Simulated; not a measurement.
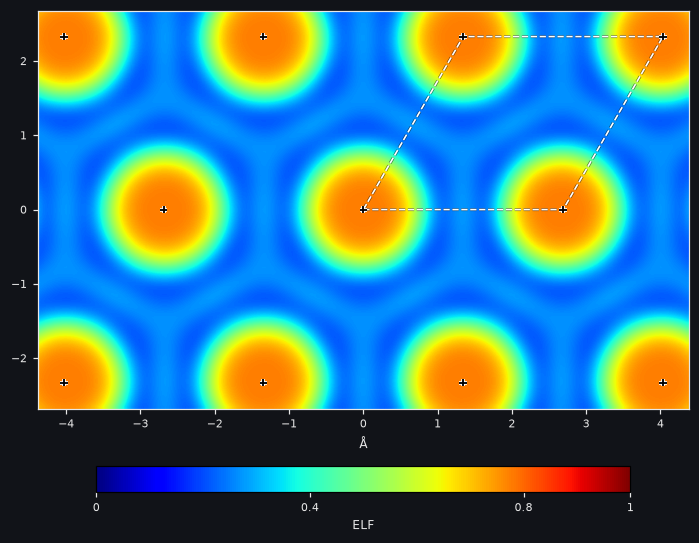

The ELF on a plane through atoms (crosses mark nuclei in the plane).

Method: DFT PBEsol, scalar-relativistic, plane waves, PAW.

Candidates:
A. Na2Au, a = 6.90 Å, b = 6.90 Å, c = 5.44 Å, α = 90.00°, β = 90.00°, γ = 90.00°. Space group I4/mcm; changed on purpose from its base cell (volume × 0.88, shape and atoms relaxed); computed pressure about 4 GPa in this cell.
B. InSe, a = 4.01 Å, b = 4.01 Å, c = 16.87 Å, α = 90.00°, β = 90.00°, γ = 120.00°. Space group P-6m2; a cell that goes back to a database of computed crystals (as listed there, or changed since), not necessarily the ambient phase.
C. Rh, a = 2.69 Å, b = 2.69 Å, c = 13.17 Å, α = 90.00°, β = 90.00°, γ = 60.00°. Space group Fm-3m; computed pressure about −5 GPa in this cell; computed without spin polarisation.

Which candidate gave the map?

Answer. Candidate C: Rh on the (001) plane of the calculation cell, which holds Rh. Rh–Rh (2.69 Å): the ELF is about 0.30 at the midpoint; no shared electron pair shows on this line.

Time and hardware: 3 timed runs behind this (inputs of 6 to 8 atoms) took 24 to 69 s of wall time each, on 1 to 4 threads of various Arm Neoverse and Intel Xeon processors. The hosts were shared with other jobs. The program was a development build.
